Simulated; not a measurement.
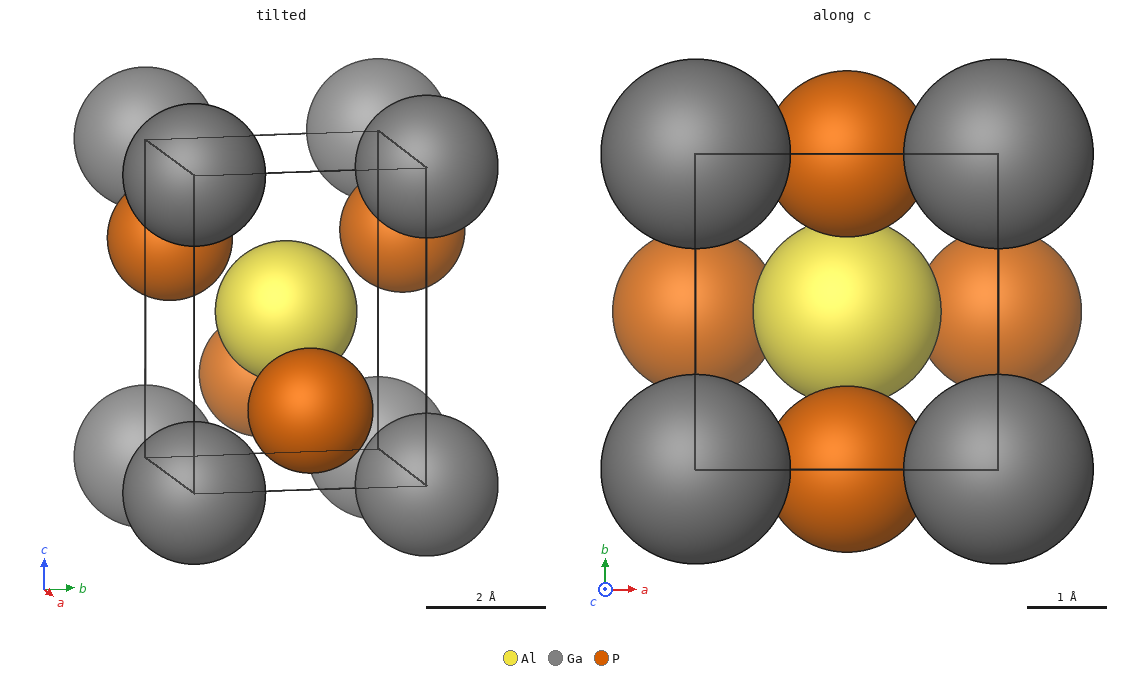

An orthographic space-filling view of the structure, slightly off an axis and along the c axis. Atoms at the boundary of the conventional unit cell (the box) are drawn once for each face, edge or corner they touch.

AlGaP2, space group Pmm2 (No. 25), a = 3.868 Å, b = 4.029 Å, c = 5.459 Å, α = 90.00°, β = 90.00°, γ = 90.00°. Source of the structure: a structure listed in the Materials Project. The cell was then strained or its atoms displaced on purpose. It went into a calculation with the program.

This one geometry was computed with an electronic-structure code (DFT, plane waves, PAW) at three levels of theory: HSE06, PBE and r2SCAN. It was relaxed with r2SCAN and then strained.

### Which level gives the highest pressure at this volume, and what does that say about its equilibrium volume?

Highest: PBE (-1.4 GPa), which points to the largest equilibrium volume. Lowest, with the smallest volume: HSE06 (-3.0 GPa) and r2SCAN (-3.3 GPa). Levels within 0.5 GPa of each other can't be told apart.

### How does the band gap change with the level of theory?

PBE: a gap of 1.31 eV, indirect; r2SCAN: a gap of 1.61 eV, direct; HSE06: a gap of 2.04 eV, direct.

### Collect the results in a table.

| level | cutoff (eV) | k-mesh of the run's cell | gap (eV) | pressure (GPa) |
| --- | --- | --- | --- | --- |
| HSE06 | 420 | 4×4×4 | 2.04 | -3.0 |
| PBE | 420 | 6×6×6 | 1.31 | -1.4 |
| r2SCAN | 500 | 6×6×6 | 1.61 | -3.3 |

Gaps are taken on the k-mesh, the band path or extra points of each run.

Wall-clock times with 4 atoms in the input: PBE single point, 7 s; r2SCAN single point, 14 s; HSE06 single point, 84 s. They ran on 4 threads of Arm Neoverse N1. Launch command: `dft run input.yaml --threads 4 --pin off --max-ram 3686MiB --backend cpu --events-out ev --progress --plain --runs-dir out`. The times give a sense of scale, and aren't a controlled comparison. The hosts were shared, and the program was a development build.
